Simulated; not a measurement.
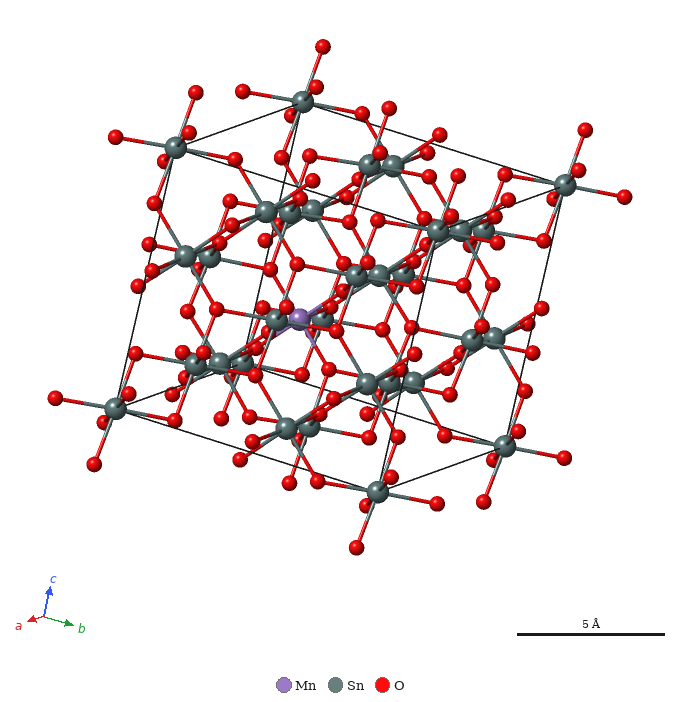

Figure 1. The starting structure (ball-and-stick view of the cell of the calculation, seen slightly off an axis; bonded neighbours outside the cell are drawn too).

# Geometry relaxation, with input and output: MnSn₁₅O₃₂ (charge −1) (part 1 of 4)

MnSn₁₅O₃₂ (defect cell, 48 atoms in the cell, total charge −1), computed with DFT PBE, scalar-relativistic, plane waves, PAW, spin-polarised.

The structure derives from a Materials Project entry. It belongs to a series of runs on one base structure; here: Mn on a Sn site (a), charge -1, atoms relaxed at the host's cell.

Input:
```yaml
crystal:
  lattice:
    - [4.8271903445, 4.8271903445, -6.4763045098]
    - [-4.8271903445, 4.8271903445, 6.4763045098]
    - [4.8271903445, -4.8271903445, 6.4763045098]
  atoms:
    - { symbol: Mn, position: [0.5, 0.375, 0.375], spin: 4.0 }
    - { symbol: Sn, position: [0.5, 0.6220945767, 0.6220945767] }
    - { symbol: Sn, position: [0.5, 0.875, 0.875] }
    - { symbol: Sn, position: [0.5, 0.1279054233, 0.1279054233] }
    - { symbol: Sn, position: [0.0, 0.875, 0.375] }
    - { symbol: Sn, position: [0.0, 0.125, 0.625] }
    - { symbol: Sn, position: [0.0, 0.375, 0.875] }
    - { symbol: Sn, position: [0.0, 0.625, 0.125] }
    - { symbol: Sn, position: [0.0029301669, 0.002506236, 0.002506236] }
    - { symbol: Sn, position: [0.0029301669, 0.2504239309, 0.2504239309] }
    - { symbol: Sn, position: [-0.0029301669, 0.4995760691, 0.4995760691] }
    - { symbol: Sn, position: [-0.0029301669, 0.747493764, 0.747493764] }
    - { symbol: Sn, position: [0.5, 0.4967422411, 0.0047654895] }
    - { symbol: Sn, position: [0.5, 0.7452345105, 0.2532577589] }
    - { symbol: Sn, position: [0.5, 0.0047654895, 0.4967422411] }
    - { symbol: Sn, position: [0.5, 0.2532577589, 0.7452345105] }
    - { symbol: O, position: [0.5, 0.5199602632, 0.2300397368] }
    - { symbol: O, position: [0.5, 0.7794712424, 0.47287906] }
    - { symbol: O, position: [0.5, 0.0315709678, 0.7184290322] }
    - { symbol: O, position: [0.5, 0.27712094, 0.9705287576] }
    - { symbol: O, position: [-0.0054959036, 0.0251356711, 0.2193684253] }
    - { symbol: O, position: [0.0, 0.2789464451, 0.4710535549] }
    - { symbol: O, position: [0.0054959036, 0.5306315747, 0.7248643289] }
    - { symbol: O, position: [0.0, 0.7789464451, 0.9710535549] }
    - { symbol: O, position: [0.5, 0.2300397368, 0.5199602632] }
    - { symbol: O, position: [0.5, 0.47287906, 0.7794712424] }
    - { symbol: O, position: [0.5, 0.7184290322, 0.0315709678] }
    - { symbol: O, position: [0.5, 0.9705287576, 0.27712094] }
    - { symbol: O, position: [0.0054959036, 0.7248643289, 0.5306315747] }
    - { symbol: O, position: [0.0, 0.9710535549, 0.7789464451] }
    - { symbol: O, position: [-0.0054959036, 0.2193684253, 0.0251356711] }
    - { symbol: O, position: [0.0, 0.4710535549, 0.2789464451] }
    - { symbol: O, position: [0.3151150229, 0.1667122259, 0.1667122259] }
    - { symbol: O, position: [0.3151150229, 0.398402797, 0.398402797] }
    - { symbol: O, position: [0.3064449292, 0.6522772208, 0.6522772208] }
    - { symbol: O, position: [0.3064449292, 0.9041677084, 0.9041677084] }
    - { symbol: O, position: [0.80674142, 0.6514062867, 0.1552421137] }
    - { symbol: O, position: [0.80674142, 0.9014993063, 0.4053351333] }
    - { symbol: O, position: [0.80674142, 0.1552421137, 0.6514062867] }
    - { symbol: O, position: [0.80674142, 0.4053351333, 0.9014993063] }
    - { symbol: O, position: [0.6848849771, 0.351597203, 0.351597203] }
    - { symbol: O, position: [0.6848849771, 0.5832877741, 0.5832877741] }
    - { symbol: O, position: [0.6935550708, 0.8458322916, 0.8458322916] }
    - { symbol: O, position: [0.6935550708, 0.0977227792, 0.0977227792] }
    - { symbol: O, position: [0.19325858, 0.8485006937, 0.3446648667] }
    - { symbol: O, position: [0.19325858, 0.0985937133, 0.5947578863] }
    - { symbol: O, position: [0.19325858, 0.3446648667, 0.8485006937] }
    - { symbol: O, position: [0.19325858, 0.5947578863, 0.0985937133] }
  host:
    lattice:
      - [4.8271903445, 0.0, 0.0]
      - [0.0, 4.8271903445, 0.0]
      - [0.0, 0.0, 3.2381522549]
    atoms:
      - { symbol: Sn, position: [0.5, 0.5, 0.5] }
      - { symbol: Sn, position: [0.0, 0.0, 0.0] }
      - { symbol: O, position: [0.1934234769, 0.8065765231, 0.5] }
      - { symbol: O, position: [0.8065765231, 0.1934234769, 0.5] }
      - { symbol: O, position: [0.3065765231, 0.3065765231, 0.0] }
      - { symbol: O, position: [0.6934234769, 0.6934234769, 0.0] }
total_charge: -1
basis:
  ecutwfc: 420
  xc_grid: 2
kpoints:
  mp_grid: { grid: [2, 2, 2], shift: [0.5, 0.5, 0.5] }
hamiltonian:
  xc: pbe
scf:
  occupations: { method: gaussian, width: 0.01 }
output:
  forces: true
  stress: false
  eigenvalues: true
  populations: true
  charged_corrections:
    defect_position: [0.5, 0.375, 0.375]
    epsilon: [[14.0248, 0.0, 0.0], [0.0, 14.0248, 0.0], [0.0, 0.0, 10.8937]]
  write_density: true
  write_potential: true
  elf: true
  volumetric_format: npy
magnetization:
  spin_polarized: true
relax:
  adjacent_minimum: "off"
  f_tol: 0.025
  max_steps: 45
```

Run on 4 threads of Arm Neoverse V2, 24 GiB of memory available, shared host.

Command:
```bash
dft run input.yaml --threads 4 --pin off --max-ram 6144MiB --backend cpu --events-out ev --progress --plain --runs-dir out
```

Output:
```
Engine: dft, aarch64-unknown-linux-gnu
Pseudopotentials: kind: paw
Pseudopotential: Mn, paw, valence charge 15, recommended cutoff 420 eV (normal), Mn.paw
Pseudopotential: Sn, paw, valence charge 14, recommended cutoff 420 eV (normal), Sn.paw
Pseudopotential: O, paw, valence charge 6, recommended cutoff 420 eV (normal), O.paw
Functional definition: PBE
  parameter kappa = 0.804
  parameter beta = 0.06672455060314922
  exchange = pbe_x(kappa = kappa, mu = beta*pi^2/3)
  correlation = pbe_c(beta = beta)
Crystal: 48 atoms, lattice volume = 603.637 Å³
Basis set: ecut = 420 eV, 11809 PW (Γ), exchange–correlation on 128×128×128 points (8 copies of the dense FFT grid, shifted against one another)
Bands: 259, of which v1, the nominal top of the filled ones, is band 209 counted from 1 (208 counted from 0)
Symmetry: 8 space group operations
Space group: Fmmm (ITA 69), of the structure as read, at distance tolerance 8.5e-5 Å
Magnetic group: BNS 69.521 (UNI 619), of the structure as read, at distance tolerance 8.5e-5 Å
k-points: 3 of 8
Non-local potential: Mn, projectors of the file, l = 0: 3, l = 1: 2, l = 2: 3, l = 3: 1
Non-local potential: Sn, projectors of the file, l = 0: 2, l = 1: 2, l = 2: 2, l = 3: 2
Non-local potential: O, projectors of the file, l = 0: 2, l = 1: 2, l = 2: 1
PAW form: soft (Blöchl's): semilocal exchange-correlation on the pseudo side does not see the compensation charge
PAW one-centre angular grid: Mn, 590 points (default); XC on 64 Gauss nodes
PAW one-centre angular grid: Sn, 590 points (default); XC on 64 Gauss nodes
PAW one-centre angular grid: O, 110 points (default); XC on 64 Gauss nodes
Initial density: superposition of atomic densities (chi_scale 0.1, normalization cell, long waves kept (reshape's long-wave potential 0.14 eV rms))
Starting moments: Σ|m| = 4 μB on 1 of 48 sites
Initial wavefunctions: pseudopotential atomic-orbital guess
Functional: x = pbe(κ = 0.804, μ = 0.2195149727645171), c = pbe(β = 0.06672455060314922)
SCF iter   1: F=—  HF=-112414.068638 eV  |F-HF|=—  |Δ(HF+E_count)|=         —  Δρ=4.49e-2 (↑4.49e-2 ↓3.97e-2)  dr2=3.83e1  dr2_m=3.41e-1  M=4.000 μB ∫|m|=4.244 μB  β_m=0.30  ethr=3.10e-3  ⟨swp⟩=5.0  Hψ=5601  notcnv=0  defer=80
Mixer restart at iter 1: flushing history
preconditioner: auto → Kerker (q_TF=auto, 2.566 Å⁻¹)  [metal: Δε(μ)=0.008 eV  Ē_g=18.948 eV  σ=0.010 eV  W_gap=0.43  n_scr=168 (ndim 8)  ℏωp=30.6 eV  f_vac=0.000  D(μ)=30.45/eV (n_scr^D=274)]
spin=Collinear: Kerker preconditioning applied to the charge; magnetization (m = ρ↑ − ρ↓) channel mixes plain (no charge-response kernel on spin).
SCF iter   2: F=—  HF=-112410.446873 eV  |F-HF|=—  |Δ(HF+E_count)|=    3.62e0  Δρ=2.89e-2 (↑2.89e-2 ↓2.78e-2)  dr2=1.80e1  dr2_m=9.34e-2  M=4.000 μB ∫|m|=4.166 μB  β_m=0.55  ethr=3.10e-3  ⟨swp⟩=2.5  Hψ=3095  notcnv=0  defer=258
preconditioner: auto → Resta (q_TF=auto, 2.566 Å⁻¹)  ε∞=3.6  [insulator: Δε(μ)=0.014 eV  Ē_g=18.884 eV  σ=0.010 eV  W_gap=0.54  n_scr=168 (ndim 8)  ℏωp=30.6 eV  f_vac=0.000  D(μ)=45.88/eV (n_scr^D=534)  ε∞_Penn≈3.6]
spin=Collinear: Resta preconditioning applied to the charge; magnetization (m = ρ↑ − ρ↓) channel mixes plain (no charge-response kernel on spin).
SCF iter   3: F=—  HF=-112407.308193 eV  |F-HF|=—  |Δ(HF+E_count)|=    3.14e0  Δρ=1.10e-2 (↑1.10e-2 ↓8.95e-3)  dr2=1.27e0  dr2_m=1.43e-1  M=3.500 μB ∫|m|=3.902 μB  β_m=0.65  ethr=3.10e-3  ⟨swp⟩=2.7  Hψ=2412  notcnv=0  defer=258
SCF iter   4: F=—  HF=-112407.410281 eV  |F-HF|=—  |Δ(HF+E_count)|=   1.02e-1  Δρ=6.03e-3 (↑6.03e-3 ↓4.94e-3)  dr2=5.67e-1  dr2_m=2.37e-2  M=3.500 μB ∫|m|=3.829 μB  β_m=0.64  ethr=3.05e-4  ⟨swp⟩=2.5  Hψ=3083  notcnv=0  defer=260
SCF iter   5: F=—  HF=-112407.443707 eV  |F-HF|=—  |Δ(HF+E_count)|=   3.34e-2  Δρ=3.53e-3 (↑3.53e-3 ↓1.56e-3)  dr2=9.54e-2  dr2_m=2.06e-2  M=3.500 μB ∫|m|=3.824 μB  β_m=0.78  ethr=1.36e-4  ⟨swp⟩=2.3  Hψ=2844  notcnv=0  defer=260
SCF iter   6: F=—  HF=-112407.475300 eV  |F-HF|=—  |Δ(HF+E_count)|=         —  Δρ=1.70e-3 (↑1.70e-3 ↓1.26e-3)  dr2=4.64e-2  dr2_m=1.22e-3  M=3.500 μB ∫|m|=3.782 μB  β_m=0.78  ethr=2.28e-5  ⟨swp⟩=3.2  Hψ=3106  notcnv=0  defer=261
Mixer restart at iter 6: flushing history
SCF iter   7: F=—  HF=-112407.649453 eV  |F-HF|=—  |Δ(HF+E_count)|=         —  Δρ=1.23e-2 (↑1.23e-2 ↓9.35e-3)  dr2=1.96e-1  dr2_m=5.62e-1  M=2.500 μB ∫|m|=3.158 μB  β_m=1.00  ethr=1.11e-5  ⟨swp⟩=3.5  Hψ=2894  notcnv=0  defer=261
Mixer restart at iter 7: flushing history
SCF iter   8: F=—  HF=-112407.583172 eV  |F-HF|=—  |Δ(HF+E_count)|=   6.63e-2  Δρ=6.43e-3 (↑3.76e-3 ↓6.43e-3)  dr2=5.90e-1  dr2_m=2.08e-2  M=2.500 μB ∫|m|=2.975 μB  β_m=0.78  ethr=1.20e-5  ⟨swp⟩=4.0  Hψ=3377  notcnv=0  defer=262
SCF iter   9: F=—  HF=-112407.630722 eV  |F-HF|=—  |Δ(HF+E_count)|=   4.75e-2  Δρ=8.62e-3 (↑5.76e-3 ↓8.62e-3)  dr2=1.18e0  dr2_m=2.71e-2  M=2.500 μB ∫|m|=3.284 μB  β_m=0.45  ethr=1.20e-5  ⟨swp⟩=4.3  Hψ=3848  notcnv=0  defer=263
SCF iter  10: F=—  HF=-112407.526997 eV  |F-HF|=—  |Δ(HF+E_count)|=   1.04e-1  Δρ=2.09e-3 (↑1.96e-3 ↓2.09e-3)  dr2=9.27e-2  dr2_m=6.45e-4  M=2.500 μB ∫|m|=3.108 μB  β_m=0.59  ethr=1.20e-5  ⟨swp⟩=3.5  Hψ=3027  notcnv=0  defer=260
SCF iter  11: F=—  HF=-112407.515966 eV  |F-HF|=—  |Δ(HF+E_count)|=   1.10e-2  Δρ=3.58e-4 (↑3.58e-4 ↓3.21e-4)  dr2=4.26e-4  dr2_m=4.60e-4  M=2.500 μB ∫|m|=3.050 μB  β_m=0.79  ethr=1.20e-5  ⟨swp⟩=3.0  Hψ=3025  notcnv=0  defer=260
SCF iter  12: F=—  HF=-112407.516378 eV  |F-HF|=—  |Δ(HF+E_count)|=   4.12e-4  Δρ=2.01e-4 (↑2.01e-4 ↓1.46e-4)  dr2=4.44e-4  dr2_m=3.60e-5  M=2.500 μB ∫|m|=3.026 μB  β_m=0.65  ethr=1.02e-7  ⟨swp⟩=2.8  Hψ=2896  notcnv=0  defer=257
SCF iter  13: F=—  HF=-112407.516305 eV  |F-HF|=—  |Δ(HF+E_count)|=   7.27e-5  Δρ=6.89e-5 (↑5.32e-5 ↓6.89e-5)  dr2=2.19e-5  dr2_m=1.39e-5  M=2.500 μB ∫|m|=3.032 μB  β_m=0.58  ethr=1.02e-7  ⟨swp⟩=2.0  Hψ=2838  notcnv=0  defer=257
SCF iter  14: F=—  HF=-112407.516307 eV  |F-HF|=—  |Δ(HF+E_count)|=   2.03e-6  Δρ=2.06e-5 (↑1.07e-5 ↓2.06e-5)  dr2=3.04e-6  dr2_m=7.01e-7  M=2.500 μB ∫|m|=3.034 μB  β_m=0.75  ethr=5.23e-9  ⟨swp⟩=2.0  Hψ=2808  notcnv=0  defer=257
SCF iter  15: F=-112407.516308 eV  HF=-112407.516309 eV  |F-HF|=6.51e-7  |Δ(HF+E_count)|=   1.11e-6  Δρ=8.16e-6 (↑5.67e-6 ↓8.16e-6)  dr2=9.59e-7  dr2_m=3.04e-8  M=2.500 μB ∫|m|=3.034 μB  ethr=7.27e-10  ⟨swp⟩=17.0  Hψ=15022  notcnv=0
SCF 1 converged in 15 iterations: F = -112407.516308 eV  dr2 = 9.59e-7
  greatest PAW one-centre occupation: 1.000 electrons in one spin orbital (limit 2), on the Mn atom at site 0 (counted from 0), in its partial waves of l = 0
relax step   1: F+E_penalty+E_count = -112407.51630789 eV  Δ(F+E_penalty+E_count) = +0.000e0 eV  max|allowed force component| = 3.184e-1 eV/Å  Δτ_max = 0.0000 Å  (15 SCF iters, dr2 threshold 1.56e-5 eV, accepted)
Initial density: handed on by an earlier stage of this run
Starting moments: Σ|m| = 4 μB on 1 of 48 sites; this step starts from the density that it was given
Initial wavefunctions: those handed on with the density
iter 1 solved again at ethr=1.41e-6 eV; its pass at ethr=3.10e-3 eV (dr2=5.91e-3 eV) is discarded
SCF iter   1: F=—  HF=-112407.536289 eV  |F-HF|=—  |Δ(HF+E_count)|=         —  Δρ=9.55e-4 (↑6.93e-4 ↓9.55e-4)  dr2=5.81e-3  dr2_m=8.81e-4  M=2.500 μB ∫|m|=2.995 μB  β_m=0.65  ethr=1.41e-6  ⟨swp⟩=2.0  Hψ=4348  notcnv=0  defer=257
preconditioner: auto → Resta (q_TF=auto, 2.566 Å⁻¹)  ε∞=3.7  [insulator: Δε(μ)=0.040 eV  Ē_g=18.651 eV  σ=0.010 eV  W_gap=0.99  n_scr=168 (ndim 8)  ℏωp=30.6 eV  f_vac=0.036  D(μ)=0.78/eV (n_scr^D=0)  ε∞_Penn≈3.7]
spin=Collinear: Resta preconditioning applied to the charge; magnetization (m = ρ↑ − ρ↓) channel mixes plain (no charge-response kernel on spin).
SCF iter   2: F=—  HF=-112407.534673 eV  |F-HF|=—  |Δ(HF+E_count)|=   1.62e-3  Δρ=3.51e-4 (↑3.40e-4 ↓3.51e-4)  dr2=8.04e-4  dr2_m=3.45e-4  M=2.500 μB ∫|m|=2.986 μB  β_m=0.60  ethr=1.39e-6  ⟨swp⟩=2.0  Hψ=2851  notcnv=0  defer=257
SCF iter   3: F=—  HF=-112407.534597 eV  |F-HF|=—  |Δ(HF+E_count)|=   7.66e-5  Δρ=2.27e-4 (↑1.19e-4 ↓2.27e-4)  dr2=2.45e-4  dr2_m=9.88e-5  M=2.500 μB ∫|m|=2.978 μB  β_m=0.71  ethr=1.92e-7  ⟨swp⟩=2.0  Hψ=2844  notcnv=0  defer=257
SCF iter   4: F=—  HF=-112407.534619 eV  |F-HF|=—  |Δ(HF+E_count)|=   2.24e-5  Δρ=7.40e-5 (↑7.40e-5 ↓6.56e-5)  dr2=5.28e-5  dr2_m=1.09e-5  M=2.500 μB ∫|m|=2.973 μB  β_m=0.72  ethr=5.87e-8  ⟨swp⟩=2.0  Hψ=2839  notcnv=0  defer=257
SCF iter   5: F=—  HF=-112407.534614 eV  |F-HF|=—  |Δ(HF+E_count)|=   4.88e-6  Δρ=3.29e-5 (↑3.29e-5 ↓2.52e-5)  dr2=1.13e-5  dr2_m=1.92e-6  M=2.500 μB ∫|m|=2.970 μB  β_m=0.73  ethr=1.26e-8  ⟨swp⟩=2.0  Hψ=2805  notcnv=0  defer=257
SCF iter   6: F=—  HF=-112407.534613 eV  |F-HF|=—  |Δ(HF+E_count)|=   1.42e-6  Δρ=1.10e-5 (↑1.01e-5 ↓1.10e-5)  dr2=1.92e-6  dr2_m=9.83e-9  M=2.500 μB ∫|m|=2.970 μB  β_m=0.69  ethr=2.71e-9  ⟨swp⟩=2.0  Hψ=2809  notcnv=0  defer=257
SCF iter   7: F=-112407.534612 eV  HF=-112407.534613 eV  |F-HF|=3.98e-7  |Δ(HF+E_count)|=   1.65e-7  Δρ=4.94e-6 (↑2.78e-6 ↓4.94e-6)  dr2=5.05e-7  dr2_m=1.57e-8  M=2.500 μB ∫|m|=2.969 μB  ethr=4.60e-10  ⟨swp⟩=14.8  Hψ=12425  notcnv=0
SCF 2 converged in 7 iterations: F = -112407.534612 eV  dr2 = 5.05e-7
relax step   2: F+E_penalty+E_count = -112407.53461225 eV  Δ(F+E_penalty+E_count) = -1.830e-2 eV  max|allowed force component| = 9.178e-2 eV/Å  Δτ_max = 0.0085 Å  (7 SCF iters, dr2 threshold 6.34e-6 eV, accepted)
```
